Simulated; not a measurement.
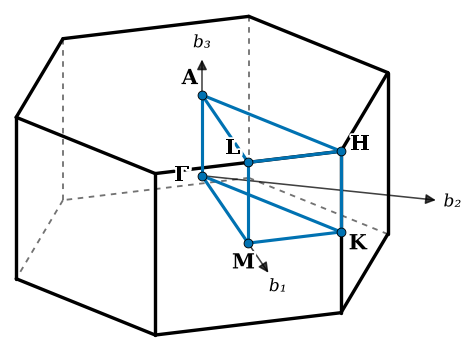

Crystal: ZrSe₂, a calculation's input that goes back to an entry of the Crystallography Open Database (an earlier step may have relaxed or displaced it). The first Brillouin zone and its special points. The drawing is computed from the coordinates (standard cell, symmetry found to 0.002 Å).

Space group No. 164, P-3m1; a = 3.798 Å, b = 3.798 Å, c = 6.192 Å, α = 90.00°, β = 90.00°, γ = 120.00°.

Labels and path follow the convention of Hinuma et al. (2017), as computed by seekpath; the arrows show the directions of the reciprocal primitive vectors b₁, b₂, b₃, in which coordinates are given; lengths include the factor 2π.

List the special points with their coordinates and distances from Γ.

Answer.
```tsv
point	k₁	k₂	k₃	length of k (1/Å)
Γ	0	0	0	0.000
A	0	0	1/2	0.507
K	1/3	1/3	0	1.103
H	1/3	1/3	1/2	1.214
M	1/2	0	0	0.955
L	1/2	0	1/2	1.082
```

What is the zone's volume?

Answer. (2π)³ over the primitive cell's volume of 77.35 Å³: 3.21 Å⁻³.

Run time: the PBE+D3(BJ) single point behind this (18 atoms in its input) took 18 s of wall time on 4 threads (processor not recorded). Launch command: `dft run input.yaml --threads 4 --pin off --max-ram 5120MiB --backend cpu --events-out ev --progress --plain --runs-dir out`. The program was a development build.
